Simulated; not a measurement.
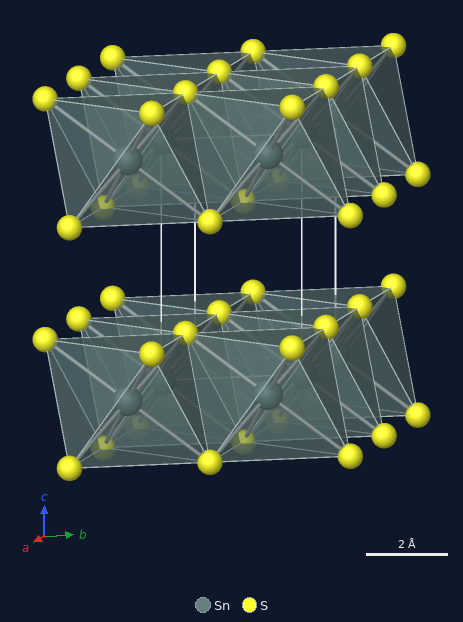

Figure 1. The input geometry (polyhedral view of the cell of the calculation, repeated 2 × 1 × 1, seen slightly off an axis; polyhedra are completed across the faces of the cell).

# Geometry relaxation, with input and output: SnS2

SnS2 (3 atoms in the cell), computed with DFT PBEsol, scalar-relativistic, plane waves, PAW, no spin polarisation.

The structure derives from an entry of the Crystallography Open Database.

### Output
```
Engine: dft, x86_64-unknown-linux-gnu
Pseudopotentials: kind: paw
Pseudopotential: Sn, paw, valence charge 14, recommended cutoff 420 eV (normal), Sn.paw
Pseudopotential: S, paw, valence charge 6, recommended cutoff 420 eV (normal), S.paw
Functional definition: PBEsol
  exchange = pbesol_x
  correlation = pbesol_c
Crystal: 3 atoms, lattice volume = 69.956 Å³
Basis set: ecut = 420 eV, 1341 PW (Γ), exchange–correlation on 50×50×90 points (8 copies of the dense FFT grid, shifted against one another)
Bands: 17, of which v1, the nominal top of the filled ones, is band 13 counted from 1 (12 counted from 0)
Symmetry: 12 space group operations
Space group: P-3m1 (ITA 164), of the structure as read, at distance tolerance 4.1e-5 Å
k-points: 100 of 864
Non-local potential: Sn, projectors of the file, l = 0: 2, l = 1: 2, l = 2: 2, l = 3: 2
Non-local potential: S, projectors of the file, l = 0: 2, l = 1: 2, l = 2: 2
PAW form: soft (Blöchl's): semilocal exchange-correlation on the pseudo side does not see the compensation charge
PAW frozen core: Sn, regenerated for the run's functional, and the local potential with it (the file was generated under x = pbe(κ = 0.804, μ = 0.2195149727645171), c = pbe(β = 0.06672455060314922))
PAW frozen core: S, regenerated for the run's functional, and the local potential with it (the file was generated under x = pbe(κ = 0.804, μ = 0.2195149727645171), c = pbe(β = 0.06672455060314922))
PAW one-centre angular grid: Sn, 590 points (default); XC on 64 Gauss nodes
PAW one-centre angular grid: S, 110 points (default); XC on 64 Gauss nodes
Initial density: superposition of atomic densities (neutral atoms: chi_scale 0, normalization atom), corrected by the library's trained network
Initial wavefunctions: pseudopotential atomic-orbital guess
Functional: x = pbesol(κ = 0.804, μ = 0.12345679012345678), c = pbesol(β = 0.046)
SCF iter   1: F=—  HF=-7720.841259 eV  |F-HF|=—  |Δ(HF+E_count)|=         —  Δρ=4.72e-3  dr2=2.46e-2  ethr=1.77e-3  ⟨swp⟩=6.4  Hψ=10163  notcnv=0
preconditioner: auto → Resta (q_TF=auto, 2.313 Å⁻¹)  ε∞=3.0  [insulator: Δε(μ)=1.393 eV  Ē_g=15.958 eV  σ=0.020 eV  W_gap=1.00  n_scr=22 (ndim 8)  ℏωp=22.6 eV  f_vac=0.032  D(μ)=0.00/eV (n_scr^D=0)  ε∞_Penn≈3.0]
SCF iter   2: F=—  HF=-7720.833552 eV  |F-HF|=—  |Δ(HF+E_count)|=   7.71e-3  Δρ=1.76e-3  dr2=2.42e-3  ethr=9.45e-5  ⟨swp⟩=2.7  Hψ=3398  notcnv=0
SCF iter   3: F=—  HF=-7720.833018 eV  |F-HF|=—  |Δ(HF+E_count)|=   5.34e-4  Δρ=4.77e-4  dr2=1.40e-4  ethr=9.32e-6  ⟨swp⟩=2.1  Hψ=3406  notcnv=0
SCF iter   4: F=—  HF=-7720.833049 eV  |F-HF|=—  |Δ(HF+E_count)|=   3.08e-5  Δρ=1.83e-4  dr2=2.30e-5  ethr=5.39e-7  ⟨swp⟩=2.0  Hψ=2853  notcnv=0
SCF iter   5: F=—  HF=-7720.833084 eV  |F-HF|=—  |Δ(HF+E_count)|=   3.49e-5  Δρ=2.73e-5  dr2=5.46e-7  ethr=8.83e-8  ⟨swp⟩=2.0  Hψ=2203  notcnv=0
SCF iter   6: F=-7720.833085 eV  HF=-7720.833085 eV  |F-HF|=7.30e-8  |Δ(HF+E_count)|=   1.07e-6  Δρ=5.83e-6  dr2=2.67e-8  ethr=3.85e-10  ⟨swp⟩=6.0  Hψ=8504  notcnv=0
SCF 1 converged in 6 iterations: F = -7720.833085 eV  dr2 = 2.67e-8
  greatest PAW one-centre occupation: 0.994 electrons in one spin orbital (limit 2), on the Sn atom at site 0 (counted from 0), in its partial waves of l = 2
relax step   1: F+E_penalty+E_count = -7720.83308524 eV  Δ(F+E_penalty+E_count) = +0.000e0 eV  max|allowed force component| = 3.729e-4 eV/Å  Δτ_max = 0.0000 Å  P = +0.005 GPa  Ω = 69.956 Å³  (6 SCF iters, dr2 threshold 1.00e-7 eV, accepted)
Initial density: handed on by an earlier stage of this run
Initial wavefunctions: pseudopotential atomic-orbital guess (no wavefunctions were taken with the density)
iter 1 solved again at ethr=3.27e-7 eV; its pass at ethr=3.10e-3 eV (dr2=8.51e-5 eV) is discarded
SCF iter   1: F=—  HF=-7720.833066 eV  |F-HF|=—  |Δ(HF+E_count)|=         —  Δρ=5.82e-6  dr2=2.63e-8  ethr=3.27e-7  ⟨swp⟩=3.5  Hψ=14983  notcnv=0
eigensolver tolerance schedule: the retry pair's looser diagonalisation over-reported the residual by 3236.63 of it (diagonalisation noise at 0.52 of the residual, at the tolerance the schedule requests for it); recorded, not acted on — ethr = c·dr2/N_el stays at c = 1.0e-1
preconditioner: auto → Resta (q_TF=auto, 2.313 Å⁻¹)  ε∞=3.0  [insulator: Δε(μ)=1.436 eV  Ē_g=15.974 eV  σ=0.020 eV  W_gap=1.00  n_scr=22 (ndim 8)  ℏωp=22.6 eV  f_vac=0.029  D(μ)=0.00/eV (n_scr^D=0)  ε∞_Penn≈3.0]
SCF iter   2: F=—  HF=-7720.833085 eV  |F-HF|=—  |Δ(HF+E_count)|=   1.92e-5  Δρ=3.72e-6  dr2=1.20e-8  ethr=1.01e-10  ⟨swp⟩=2.6  Hψ=3004  notcnv=0
SCF iter   3: F=—  HF=-7720.833085 eV  |F-HF|=—  |Δ(HF+E_count)|=   4.21e-8  Δρ=1.51e-6  dr2=1.18e-9  ethr=4.62e-11  ⟨swp⟩=2.0  Hψ=3000  notcnv=0
SCF iter   4: F=—  HF=-7720.833085 eV  |F-HF|=—  |Δ(HF+E_count)|=  2.53e-10  Δρ=6.40e-7  dr2=2.46e-10  ethr=4.55e-12  ⟨swp⟩=2.4  Hψ=2692  notcnv=0
SCF iter   5: F=-7720.833085 eV  HF=-7720.833085 eV  |F-HF|=2.09e-11  |Δ(HF+E_count)|=  2.25e-10  Δρ=2.26e-7  dr2=2.87e-11  ethr=1.00e-12  ⟨swp⟩=4.9  Hψ=8773  notcnv=0
SCF 2 converged in 5 iterations: F = -7720.833085 eV  dr2 = 2.87e-11
relax step   2: F+E_penalty+E_count = -7720.83308525 eV  Δ(F+E_penalty+E_count) = -1.352e-8 eV  max|allowed force component| = 3.701e-4 eV/Å  Δτ_max = 0.0000 Å  P = +0.005 GPa  Ω = 69.956 Å³  stress off target by 2.19e-2 GPa  SCF on the basis re-selected at this cell (its energy is not comparable with the rows above)  (5 SCF iters)
```

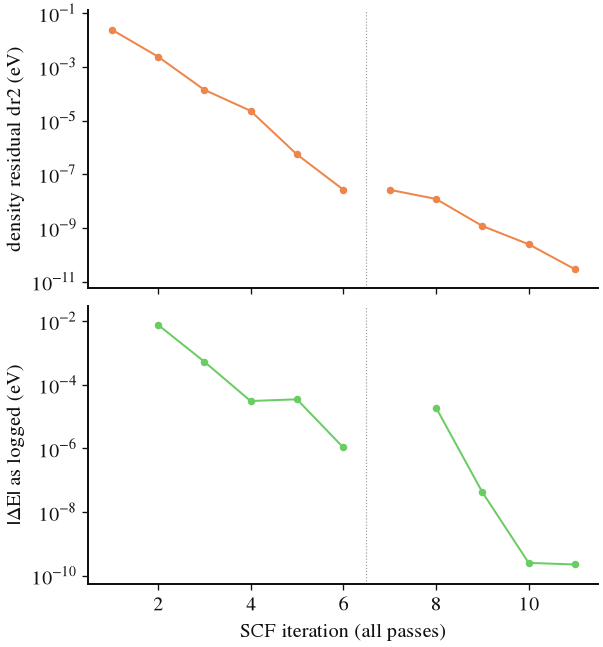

Figure 2. Convergence of the self-consistent field: density residual dr2 and size of the energy change against the SCF iteration. The dotted lines part the SCF passes of the relaxation: geometry steps, rejected trials and re-solves on a re-selected basis. The passes take 6 and 5 iterations.

```
basis re-selected at this cell: Δ(F+E_penalty+E_count) = -1.352e-8 eV, ΔP = +0.000 GPa vs the last step (what re-selecting the basis moved, of the pressure what is left beyond the Pulay correction that the steps carried, after the strain that the cell walked since its last selection, with what the two solves' SCF thresholds leave and, on support functions, any second-order correction that the steps lacked; it is no measure of the basis error at this ecutwfc). This SCF's stress stands 2.19e-2 GPa from its target on what of the cell is left free (relax.cell.stress_tol is 5.00e-2 GPa) and its largest allowed force component is 3.70e-4 eV/Å (relax.f_tol is 5.00e-3 eV/Å): within both
SCF converged after 5 iterations
Free energy (F): -7720.833085 eV
Harris-Foulkes:  -7720.833085 eV  (|F-HF|=2.09e-11)
Internal energy: -7720.833085 eV  (E = F + TS)
E sigma→0 (E₀):  -7720.833085 eV
Fermi energy:    6.661609 eV
--- Per-component energies (eV) ---
  E_band       = -130.315139
  E_kinetic    = 400.451982
  E_local      = -1678.097449  (includes V_loc(G=0)·N_el)
  E_nonlocal   = 29.116446
  E_hartree    = 880.849575
  E_xc         = -569.338592
  E_vxc        = -269.352699  (∫ρ·V_xc dr)
  E_paw        = -5239.550354  (= ΣΔE_a)
  E_vpaw       = -374.132527  (= ΣTr[D̂ρ^β])
  E_aug_tail   = 0.000003  (compensation charges beyond the density's cutoff)
  E_ewald      = -1544.673434
  E_core_change = 0.408738  (= ΣΔE_core)
  E_smearing   = -0.000000  (= −TS)
  E_closure    = 0.000000  (closes the sum)
  Σ components = -7720.833085   (vs F -7720.833085, Δ=0.00e0)
--- Forces (eV/Å), atoms counted from 1 ---
  atom   1  Sn     0.00000000     0.00000000     0.00000000
  atom   2  S      0.00000000    -0.00000000     0.00037007
  atom   3  S     -0.00000000     0.00000000    -0.00037007
  max |Σ_I F_I| component: 0.00e0 eV/Å
--- Stress (GPa, compression-positive) ---
       -0.003696      -0.000000      -0.000000
       -0.000000      -0.003696      -0.000000
        0.000000      -0.000000       0.021902
  P = ⅓ Tr σ = 0.0048 GPa (0.048 kbar)
--- Band table (eV; the first three rows and the last of 100) ---
  k-point 0: bands = ["-14.8166", "-14.8166", "-14.7707", "-14.7437", "-14.7437", "-7.7218", "-5.7122", "0.4805", "5.4149", "5.4149", "5.7296", "5.7296", "5.9075", "7.8984", "9.5872", "11.3697", "11.3697"]
  k-point 1: bands = ["-14.8166", "-14.8166", "-14.7707", "-14.7437", "-14.7437", "-7.6935", "-5.7799", "0.6642", "5.3966", "5.3966", "5.4279", "5.7569", "5.7569", "8.2595", "9.6028", "11.3198", "11.3198"]
  k-point 2: bands = ["-14.8166", "-14.8166", "-14.7706", "-14.7438", "-14.7438", "-7.6317", "-5.9170", "1.0915", "4.6224", "5.3664", "5.3664", "5.8053", "5.8053", "8.7687", "9.6304", "11.2236", "11.2236"]
  k-point 99: bands = ["-14.8394", "-14.8394", "-14.7440", "-14.7440", "-14.7179", "-5.2208", "-5.2208", "-1.1038", "2.0266", "2.0266", "2.5032", "5.6109", "5.6109", "8.9598", "11.3470", "11.3470", "13.0901"]
--- Relaxed structure (1 steps of the walk, 1 accepted, 1 SCFs on fresh bases) ---
  F+E_penalty+E_count = -7720.83308525 eV   max|allowed force component| = 3.701e-4 eV/Å   (the final SCF, on the basis selected at the relaxed cell)
  cell:  # Å, volume = 69.9559 Å³
    - [3.651314305520476, -2.886755252693053e-11, 0.0]
    - [-1.825657152735238, 3.162130945796701, 0.0]
    - [0.0, 0.0, 6.0589189126]
  atoms:
    - { symbol: Sn, position: [0.0, 0.0, 0.0] }
    - { symbol: S, position: [0.6666666666666666, 0.33333333333333326, 0.24324303849999995] }
    - { symbol: S, position: [0.33333333333333326, 0.6666666666666665, 0.7567569614999998] }
```

### Trajectory as extended XYZ (Å, eV, eV/Å), 2 frames, from step=1 to step=2
```
3
Lattice="3.6513 0.0000 0.0000 -1.8257 3.1621 0.0000 0.0000 0.0000 6.0589" Properties=species:S:1:pos:R:3:forces:R:3 step=1 energy=-7720.83309 pressure_GPa=0.00
Sn    0.0000    0.0000    0.0000    0.0000   0.0000   0.0000
S     1.8257    1.0540    1.4738    0.0000   0.0000   0.0004
S     0.0000    2.1081    4.5851    0.0000   0.0000  -0.0004
3
Lattice="3.6513 0.0000 0.0000 -1.8257 3.1621 0.0000 0.0000 0.0000 6.0589" Properties=species:S:1:pos:R:3:forces:R:3 step=2 energy=-7720.83309 pressure_GPa=0.00
Sn    0.0000    0.0000    0.0000    0.0000   0.0000   0.0000
S     1.8257    1.0540    1.4738    0.0000   0.0000   0.0004
S     0.0000    2.1081    4.5851    0.0000   0.0000  -0.0004
```

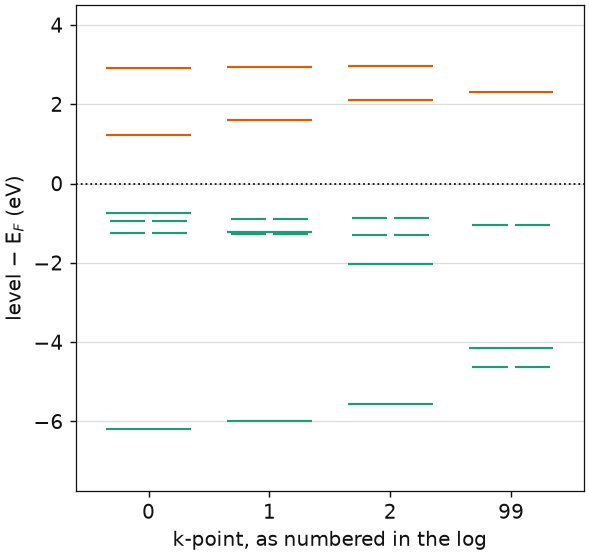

Figure 3. Kohn–Sham levels near the Fermi level (dotted) at the few k-points that the log prints; levels within 0.02 eV of each other stand side by side. Among these points the highest filled and lowest empty levels are 1.99 eV apart; the gap on the full mesh, 1.44 eV, has an edge at a point that isn't printed.

This output came from the following input.

### The input
```yaml
crystal:
  lattice:
    - [3.6513143055, 0.0, 0.0]
    - [-1.8256571527, 3.1621309458, 0.0]
    - [0.0, 0.0, 6.0589189126]
  atoms:
    - { symbol: Sn, position: [0.0, 0.0, 0.0] }
    - { symbol: S, position: [0.6666666667, 0.3333333333, 0.2432430385] }
    - { symbol: S, position: [0.3333333333, 0.6666666667, 0.7567569615] }
basis:
  ecutwfc: 420
kpoints:
  mp_grid: { grid: [12, 12, 6] }
hamiltonian:
  xc: pbesol
scf:
  occupations: { method: gaussian, width: 0.02 }
output:
  forces: true
  stress: true
  eigenvalues: true
relax:
  adjacent_minimum: "off"
  f_tol: 0.005
  max_steps: 80
  cell: { stress_tol: 0.05 }
```

Launched with:
```bash
dft run input.yaml --threads 4 --pin off --max-ram 10240MiB --backend cpu --events-out ev --progress --plain --runs-dir out
```

### Results in brief

| quantity | value |
| --- | --- |
| outcome | converged |
| space group (tolerance 0.01 Å) | P-3m1 (164) |
| electrons treated | 26 |
| free energy | −7720.8331 eV |
| Fermi energy | 6.662 eV |
| gap on the k-point mesh | 1.44 eV |
| pressure | 0.00 GPa |
| final volume | 69.96 Å³ |
| largest force (length of the vector) at the end | under 0.001 eV/Å |
| final cell | a = 3.651 Å, b = 3.651 Å, c = 6.059 Å, α = 90.00°, β = 90.00°, γ = 120.00° |
| hardware | 4 threads of Intel Xeon @ 2.50GHz (Skylake/Cascade Lake), 32 GiB of memory available, shared host |
| wall time | 6.2 s (CPU time 22 s) |
| peak memory | 0.51 GiB |
